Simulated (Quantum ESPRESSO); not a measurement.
# Ir: 7 runs along one coordinate

System: Ir (Fm-3m, 1 atom in the cell).
Method: Kohn-Sham DFT of a periodic cell, rev-vdW-DF2, PseudoDojo 0.4.1 SR PBE standard, no spin polarisation (Quantum ESPRESSO 7.5).

The 7 runs differ only in the geometry, by an even scaling of the cell at fixed fractional positions. The structure derives from an entry of the Crystallography Open Database.

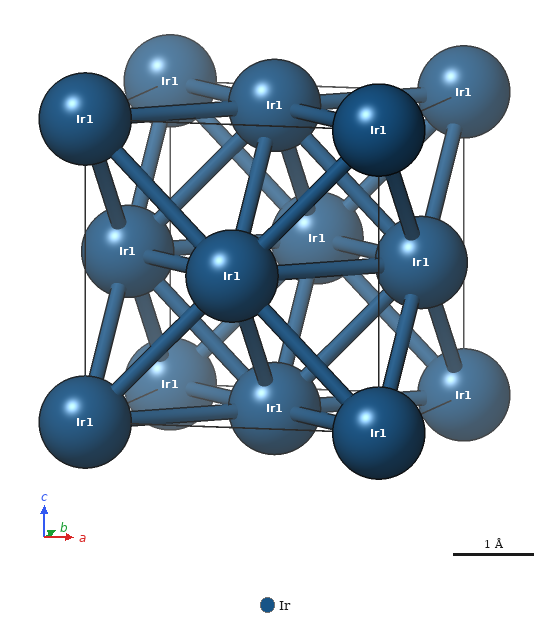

Figure 1. The structure of run 4 (ball-and-stick view of the cell 4 times as large as that of the calculation, set on its symmetry axes, seen slightly off an axis; atoms are numbered from 1 in the order of the input).

## Input of run 4
```
&CONTROL
  calculation = 'scf'
  prefix = 'pwscf'
  outdir = './tmp'
  pseudo_dir = './pseudo'
  tprnfor = .true.
  tstress = .true.
  disk_io = 'nowf'
/
&SYSTEM
  ibrav = 0
  nat = 1
  ntyp = 1
  ecutwfc = 68
  nbnd = 15
  input_dft = 'vdw-df2-b86r'
  occupations = 'smearing'
  smearing = 'fd'
  degauss = 0.00367493
/
&ELECTRONS
  conv_thr = 2d-10
  electron_maxstep = 120
  mixing_beta = 0.5
/
ATOMIC_SPECIES
Ir   192.2170 Ir.upf
CELL_PARAMETERS angstrom
   0.0000000000    1.9156000000    1.9156000000
   1.9156000000    0.0000000000    1.9156000000
   1.9156000000    1.9156000000    0.0000000000
ATOMIC_POSITIONS crystal
Ir     0.0000000000    0.0000000000    0.0000000000
K_POINTS automatic
12 12 12 0 0 0
```

Command:
```bash
OMP_NUM_THREADS=1 pw.x -in pw.in > pw.out
```

Lattice vectors (Å) and fractional positions of run 4:
```
   0.000000    1.915600    1.915600
   1.915600    0.000000    1.915600
   1.915600    1.915600    0.000000
Ir  0.000000  0.000000  0.000000
```

Run 6 differs from it as follows:
```diff
-   0.0000000000    1.9156000000    1.9156000000
-   1.9156000000    0.0000000000    1.9156000000
-   1.9156000000    1.9156000000    0.0000000000
+   0.0000000000    1.9408081540    1.9408081540
+   1.9408081540    0.0000000000    1.9408081540
+   1.9408081540    1.9408081540    0.0000000000
```

## Results, with one run withheld

| run | volume per atom (Å³) | free energy per atom, from the lowest run given (meV) | pressure (GPa) |
| --- | --- | --- | --- |
| 1 | 13.215 | 108.90 | 34.79 |
| 2 | 13.496 | 57.22 | 24.17 |
| 3 | 13.778 | 23.12 | 14.73 |
| 4 | 14.059 | 4.63 | 6.35 |
| 5 | 14.340 | 0.00 | −1.08 |
| 6 | 14.621 | ? | ? |
| 7 | 14.902 | 26.26 | −13.52 |

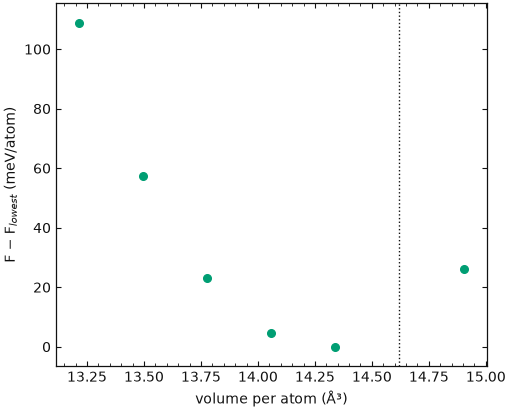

Figure 2. Free energy per atom of the runs given; the dotted line marks run 6.

Estimate the energy of run 6 from the others.

A cubic polynomial in V^(−2/3) (the Birch–Murnaghan form), fitted to the 6 runs given, misses them by at most 0.04 meV per atom. With x = V^(−2/3) − 0.17259 Å⁻², it reads F = 10.244 + 7293.1 x + 1.2947e+06 x² + 3.8204e+06 x³ (meV per atom). At run 6 it gives 7.68 meV per atom, and the run itself gives 7.68. The slope of the fit gives a pressure −dF/dV of −7.60 GPa there, and the run prints −7.68 GPa. The two needn't agree exactly: the fit is approximate, and the printed stress carries an error of its own. The fit has its minimum at 14.300 Å³ per atom, where V d²F/dV² gives 362 GPa: the bulk modulus at this level, since symmetry fixes the shape and the positions.

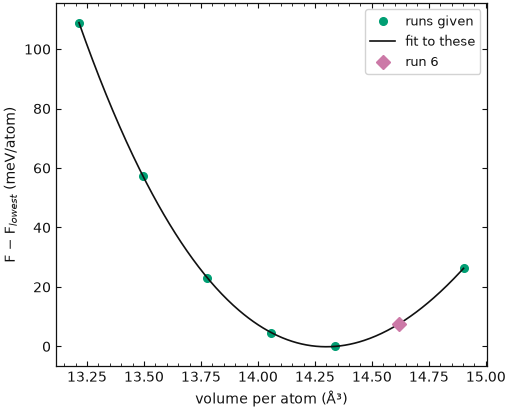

Figure 3. The fit and the withheld run.

## Some lines of the output (run 6)
```
[...]
     unit-cell volume          =      98.6676 (a.u.)^3
     number of k points=    72  Fermi-Dirac smearing, width (Ry)=  0.0037
     total energy              =    -230.36585346 Ry
     total energy              =    -230.36976499 Ry
     total energy              =    -230.36982664 Ry
     total energy              =    -230.36983182 Ry
     total energy              =    -230.36983264 Ry
     total energy              =    -230.36983265 Ry
     the Fermi energy is    24.7448 ev
!    total energy              =    -230.36983265 Ry
     The total energy is F=E-TS. E is the sum of the following terms:
     Computing stress (Cartesian axis) and pressure
          total   stress  (Ry/bohr**3)                   (kbar)     P=      -76.77
```

Notes: Also noted for this run: potentials made for another functional. Points of doubt noted for this run: potentials made for another functional. Spin–orbit coupling is left out, which matters for Ir.

Run times: 7 timed runs behind this (rev-vdW-DF2 single point) took 75 s of wall time each, on one thread of Arm Neoverse V1. The hosts were shared with other jobs, which can slow a run.
